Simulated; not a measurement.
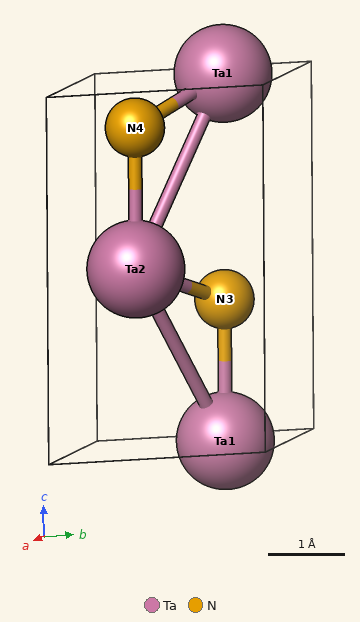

Figure 1. The input geometry (ball-and-stick view of the cell of the calculation, seen slightly off an axis; atoms are numbered from 1 in the order of the input).

# Run report: TaN, band-structure calculation

- system: TaN (P1, 4 atoms in the cell)
- method: DFT, PBE, all-electron LAPW, scalar-relativistic, no spin polarisation

The structure derives from an entry of the Crystallography Open Database. It belongs to a series of runs on one base structure; here: equal xy, yz and zx shear strains of +3 %. Figures and captions count atoms from 1; the log counts them from 0 in places.

### The program's output
```
LAPW: plane waves up to 11.972 Å⁻¹, error target 1.0e-3 eV per atom; small_component_spin mean_spin; N in spheres of 0.746 Å, 7 of its electrons in bands, Dirac shells []; Ta in spheres of 1.076 Å, 45 of its electrons in bands, Dirac shells [] (how accurate: hamiltonian.pseudopotentials.lapw.basis_error, Limitations)
Engine: dft, aarch64-unknown-linux-gnu
Pseudopotentials: kind: all_electron
Pseudopotential: Ta, LAPW, valence charge 45, lapw/all_electron/scalar/gaussian/Ta, Koelling and Harmon's equation, gaussian nucleus
Pseudopotential: N, LAPW, valence charge 7, lapw/all_electron/scalar/gaussian/N, Koelling and Harmon's equation, gaussian nucleus
Functional definition: PBE
  parameter kappa = 0.804
  parameter beta = 0.06672455060314922
  exchange = pbe_x(kappa = kappa, mu = beta*pi^2/3)
  correlation = pbe_c(beta = beta)
Crystal: 4 atoms, lattice volume = 39.771 Å³
Basis set: ecut = 546.1122230923798 eV, 1139 PW (Γ), exchange–correlation at level 2
Bands: 63, of which v1, the nominal top of the filled ones, is band 52 counted from 1 (51 counted from 0)
Symmetry: 1 space group operations
Space group: P1 (ITA 1), of the structure as read, at distance tolerance 3.4e-5 Å
k-points: 203 of 405 (time reversal used)
Non-local potential: Ta, projectors of the file, none
Non-local potential: N, projectors of the file, none
Initial density: superposition of atomic densities (chi_scale 0.1, normalization cell, long waves kept (reshape's long-wave potential 0.00 eV rms))
Initial wavefunctions: plane waves of lowest kinetic energy (no species holds an atomic orbital)
Functional: x = pbe(κ = 0.804, μ = 0.2195149727645171), c = pbe(β = 0.06672455060314922)
iter 1 solved again at ethr=1.40e-2 eV; its pass at ethr=1.00e-1 eV (dr2=1.46e1 eV) is discarded
SCF iter   1: F=—  HF=-852121.338560 eV  |F-HF|=—  |Δ(HF+E_count)|=         —  Δρ=1.86e-1  dr2=1.46e1  ethr=1.40e-2  ⟨swp⟩=2.0  Hψ=81402  notcnv=0
preconditioner: auto → Kerker (q_TF=auto, 3.202 Å⁻¹)  [metal: Δε(μ)=0.010 eV  Ē_g=24.816 eV  σ=0.010 eV  W_gap=0.23  n_scr=22 (ndim 8)  ℏωp=45.6 eV  f_vac=0.000  D(μ)=1.32/eV (n_scr^D=8)]
iter 2 solved again at ethr=1.36e-3 eV; its pass at ethr=1.40e-2 eV (dr2=1.42e0 eV) is discarded
SCF iter   2: F=—  HF=-852116.307570 eV  |F-HF|=—  |Δ(HF+E_count)|=    5.03e0  Δρ=5.47e-2  dr2=1.42e0  ethr=1.36e-3  ⟨swp⟩=2.0  Hψ=65017  notcnv=0
SCF iter   3: F=—  HF=-852116.097752 eV  |F-HF|=—  |Δ(HF+E_count)|=         —  Δρ=3.64e-2  dr2=6.35e-1  ethr=1.36e-3  ⟨swp⟩=2.0  Hψ=35605  notcnv=0
the basis was enlarged: its passes take 733.6 KiB over the memory plan, 1 of 1 planned eigensolver slots
SCF iter   4: F=—  HF=-852116.081856 eV  |F-HF|=—  |Δ(HF+E_count)|=   1.59e-2  Δρ=1.18e-2  dr2=6.30e-2  ethr=6.10e-4  ⟨swp⟩=3.0  Hψ=39178  notcnv=0
SCF iter   5: F=—  HF=-852115.947069 eV  |F-HF|=—  |Δ(HF+E_count)|=   1.35e-1  Δρ=4.78e-3  dr2=6.01e-3  ethr=6.06e-5  ⟨swp⟩=3.0  Hψ=40893  notcnv=0
SCF iter   6: F=—  HF=-852115.947976 eV  |F-HF|=—  |Δ(HF+E_count)|=   9.07e-4  Δρ=1.23e-3  dr2=7.06e-4  ethr=5.77e-6  ⟨swp⟩=2.6  Hψ=36976  notcnv=0
SCF iter   7: F=—  HF=-852115.948003 eV  |F-HF|=—  |Δ(HF+E_count)|=   2.73e-5  Δρ=4.40e-4  dr2=6.85e-5  ethr=6.79e-7  ⟨swp⟩=3.0  Hψ=36892  notcnv=0
SCF iter   8: F=—  HF=-852115.947989 eV  |F-HF|=—  |Δ(HF+E_count)|=   1.46e-5  Δρ=1.43e-4  dr2=1.11e-5  ethr=6.58e-8  ⟨swp⟩=3.0  Hψ=36575  notcnv=0
SCF iter   9: F=—  HF=-852115.947982 eV  |F-HF|=—  |Δ(HF+E_count)|=   6.90e-6  Δρ=9.67e-5  dr2=4.18e-6  ethr=1.07e-8  ⟨swp⟩=2.4  Hψ=34617  notcnv=0
SCF iter  10: F=—  HF=-852115.947980 eV  |F-HF|=—  |Δ(HF+E_count)|=   1.77e-6  Δρ=5.96e-5  dr2=1.08e-6  ethr=4.02e-9  ⟨swp⟩=2.6  Hψ=34690  notcnv=0
SCF iter  11: F=—  HF=-852115.947980 eV  |F-HF|=—  |Δ(HF+E_count)|=   1.31e-7  Δρ=2.33e-5  dr2=1.63e-7  ethr=1.03e-9  ⟨swp⟩=3.0  Hψ=35879  notcnv=0
SCF iter  12: F=-852115.947980 eV  HF=-852115.947980 eV  |F-HF|=1.63e-9  |Δ(HF+E_count)|=   4.67e-8  Δρ=5.89e-6  dr2=9.66e-9  ethr=1.57e-10  ⟨swp⟩=3.0  Hψ=36423  notcnv=0
SCF 1 converged in 12 iterations: F = -852115.947980 eV  dr2 = 9.66e-9
```

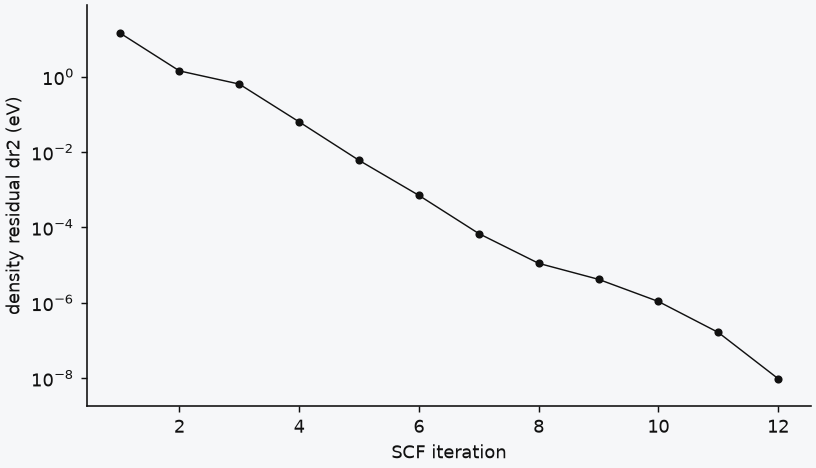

Figure 2. Convergence of the self-consistent field: density residual dr2 against the SCF iteration. The residual falls at every step.

```
NSCF: frozen V_eff on 41 k-points
SCF converged after 12 iterations
Free energy (F): -852115.947980 eV
Harris-Foulkes:  -852115.947980 eV  (|F-HF|=1.63e-9)
Internal energy: -852115.947401 eV  (E = F + TS)
E sigma→0 (E₀):  -852115.947691 eV
Entropy (-TS):   -0.000579 eV (-0.145 meV/atom)
Fermi energy:    28.399834 eV
--- Per-component energies (eV) ---
  E_band       = -11209.907354
  E_kinetic    = 950941.236153
  E_xc         = -17640.005525
  E_electrostatic = -1785417.178029  (all electrons and nuclei)
  E_smearing   = -0.000579  (= −TS)
  E_closure    = 0.000000  (closes the sum)
  E_atoms      = -852082.224143  (free atoms, spherical and without spin; not in F)
  Σ components = -852115.947980   (vs F -852115.947980, Δ=0.00e0)
  Basis errors (estimates in eV, not in F): energy 4.5e-4 per atom: plane waves 4.2e-4 (2.5e-4 summed), levels above the bands 0.0e0, relativity 6.4e-8, radial functions 3.5e-5, core shells 4.6e-11; eigenvalues (radial functions only) 1.3e-6; not estimated: angular momenta, meshes, grids; target (lapw.basis_error) 1.0e-3; muffin-tin radii N 0.746 Å, Ta 1.076 Å
--- Forces (eV/Å), atoms counted from 1 ---
  atom   1  Ta    -1.74027190    -0.55476286     2.30909241
  atom   2  Ta     0.54902605    -0.62791849     2.21417903
  atom   3  N     -0.51534520     0.61890010    -2.25372256
  atom   4  N      1.70658932     0.56378112    -2.26950725
  max |Σ_I F_I| component: 4.16e-5 eV/Å
--- Stress (GPa, compression-positive) ---
      144.416855      -7.767789      -2.815351
       -7.767789     143.713094      -2.906339
       -2.815351      -2.906339     118.943565
  P = ⅓ Tr σ = 135.6912 GPa (1356.912 kbar)
--- Band table (eV; the first three rows and the last of 203) ---
  k-point 0: bands = ["-506.5458", "-506.5380", "-367.0650", "-367.0620", "-367.0602", "-367.0568", "-367.0518", "-367.0484", "-349.6410", "-349.6370", "-188.6216", "-188.6199", "-188.6162", "-188.6119", "-188.6101", "-188.6075", "-188.6053", "-188.6050", "-188.6008", "-188.5952", "-40.0602", "-39.9644", "-7.8008", "-6.7159", "-6.7084", "-6.5200", "-6.5067", "-6.4403", "7.7378", "8.1554", "8.3840", "8.4133", "8.4142", "8.4211", "8.4221", "8.4414", "8.4421", "8.4465", "8.4750", "8.4761", "8.4879", "8.4974", "9.7401", "10.9464", "19.4745", "19.6761", "19.9177", "20.3862", "20.6547", "20.8241", "27.3339", "27.7100", "28.1355", "30.3706", "31.0295", "31.1304", "32.9115", "33.9915", "34.8741", "35.2318", "38.4931", "38.8572", "39.0280"]
  k-point 1: bands = ["-506.5458", "-506.5380", "-367.0650", "-367.0620", "-367.0602", "-367.0568", "-367.0518", "-367.0484", "-349.6410", "-349.6370", "-188.6216", "-188.6199", "-188.6162", "-188.6119", "-188.6101", "-188.6075", "-188.6053", "-188.6050", "-188.6008", "-188.5952", "-40.0513", "-39.9735", "-7.6844", "-6.7020", "-6.6935", "-6.5867", "-6.5329", "-6.5223", "7.8181", "8.1368", "8.3891", "8.4083", "8.4099", "8.4137", "8.4164", "8.4366", "8.4528", "8.4554", "8.4771", "8.4779", "8.4880", "8.4974", "9.9028", "10.9090", "19.4748", "19.7080", "19.7362", "20.1953", "20.3943", "20.5245", "27.7153", "28.0710", "28.6578", "30.6235", "31.0493", "31.1251", "33.3749", "33.9647", "34.7693", "35.0575", "37.8609", "38.3657", "39.1490"]
  k-point 2: bands = ["-506.5458", "-506.5380", "-367.0650", "-367.0620", "-367.0602", "-367.0568", "-367.0518", "-367.0484", "-349.6410", "-349.6370", "-188.6216", "-188.6199", "-188.6162", "-188.6119", "-188.6101", "-188.6075", "-188.6053", "-188.6050", "-188.6008", "-188.5952", "-40.0280", "-39.9970", "-7.3685", "-6.9528", "-6.6621", "-6.6562", "-6.5716", "-6.5580", "7.9668", "8.0776", "8.3994", "8.4041", "8.4050", "8.4066", "8.4098", "8.4225", "8.4666", "8.4691", "8.4774", "8.4785", "8.4881", "8.4973", "10.3163", "10.7197", "19.2702", "19.5010", "19.7446", "19.9167", "20.0336", "20.2282", "28.7141", "29.0286", "29.7466", "30.0626", "30.3342", "30.7808", "34.5020", "34.6768", "35.3652", "35.5094", "36.4171", "36.8971", "39.4528"]
  k-point 202: bands = ["-506.5458", "-506.5380", "-367.0650", "-367.0620", "-367.0602", "-367.0568", "-367.0518", "-367.0484", "-349.6410", "-349.6370", "-188.6216", "-188.6199", "-188.6162", "-188.6119", "-188.6101", "-188.6075", "-188.6053", "-188.6050", "-188.6008", "-188.5952", "-39.9762", "-39.9447", "-7.7173", "-7.5359", "-7.1163", "-6.9718", "-6.7669", "-6.6974", "8.2232", "8.3156", "8.4038", "8.4077", "8.4200", "8.4250", "8.4299", "8.4365", "8.4434", "8.4497", "8.4520", "8.4575", "8.4627", "8.4798", "11.2747", "11.7763", "18.9381", "19.4296", "20.7246", "21.3901", "21.8008", "22.6428", "25.8276", "27.9436", "29.0349", "29.7219", "30.3110", "31.7560", "33.6934", "34.5836", "34.8423", "36.0746", "37.2656", "39.0126", "40.6129"]
```

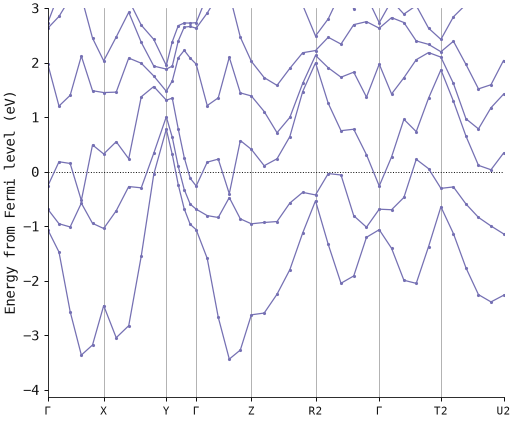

Figure 3. Band structure along Γ–X–Y–Γ–Z–R2–Γ–T2–U2, with energies from the Fermi level. Bands cross the Fermi level: a metal at this level of theory.

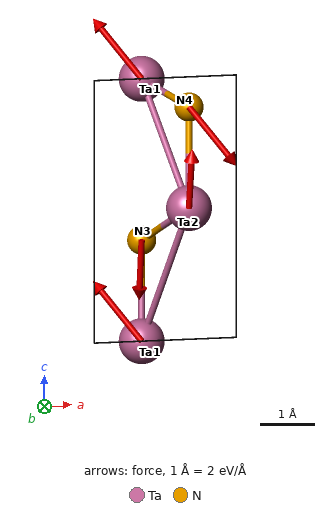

Figure 4. Forces on the atoms as red arrows (ball-and-stick view of the cell of the calculation, along the b axis; atoms are numbered from 1 in the order of the input). The largest act on Ta1 (2.94 eV/Å); N4 (2.89 eV/Å); N3 (2.39 eV/Å); Ta2 (2.37 eV/Å). The geometry is not a stationary point of this energy.

The run was set up as follows.

### Input file
```yaml
crystal:
  lattice:
    - [3.0500010905, 0.0457500164, 0.0457500164]
    - [-1.4853798689, 2.6185034178, 0.0167456682]
    - [0.0741, 0.0741, 4.94]
  atoms:
    - { symbol: Ta, position: [0.3333333333, 0.6666666667, 0.0] }
    - { symbol: Ta, position: [0.6666666667, 0.3333333333, 0.5] }
    - { symbol: "N", position: [0.3333333333, 0.6666666667, 0.385] }
    - { symbol: "N", position: [0.6666666667, 0.3333333333, 0.885] }
kpoints:
  mp_grid: { grid: [9, 9, 5] }
  band_path:
    path:
      - [0.0, 0.0, 0.0]
      - [0.0, -0.5, 0.0]
      - [0.0, 0.0, 0.5]
      - [0.0, 0.0, 0.0]
      - [-0.5, 0.0, 0.0]
      - [-0.5, 0.5, -0.5]
      - [0.0, 0.0, 0.0]
      - [-0.5, 0.0, -0.5]
      - [-0.5, 0.5, 0.0]
    npoints: 5
scf:
  occupations: { method: fermi_dirac, width: 0.01 }
hamiltonian:
  xc: pbe
  pseudopotentials: { kind: all_electron, lapw: { basis_error: 0.001 } }
output:
  forces: true
  stress: true
  eigenvalues: true
```

Launch command:
```bash
dft run input.yaml --threads 1 --pin off --max-ram 4096MiB --backend cpu --events-out ev --progress --plain --runs-dir out
```

### Key numbers

| quantity | value |
| --- | --- |
| outcome | converged |
| space group (tolerance 0.01 Å) | P1 (1) |
| electrons in bands | 104 |
| free energy | −852115.9480 eV |
| Fermi energy | 28.400 eV |
| pressure | 135.69 GPa |
| electronic character | metal |
| largest force (length of the vector) | 2.944 eV/Å |
| hardware | 1 thread of Arm Neoverse V2, 24 GiB of memory available, shared host |
| wall time | 13 min |
| peak memory | 1.7 GiB |

### Remarks

Spin–orbit coupling is left out, which matters for Ta. The cell is under a pressure of 136 GPa at this level, so it is not at its volume of zero pressure.
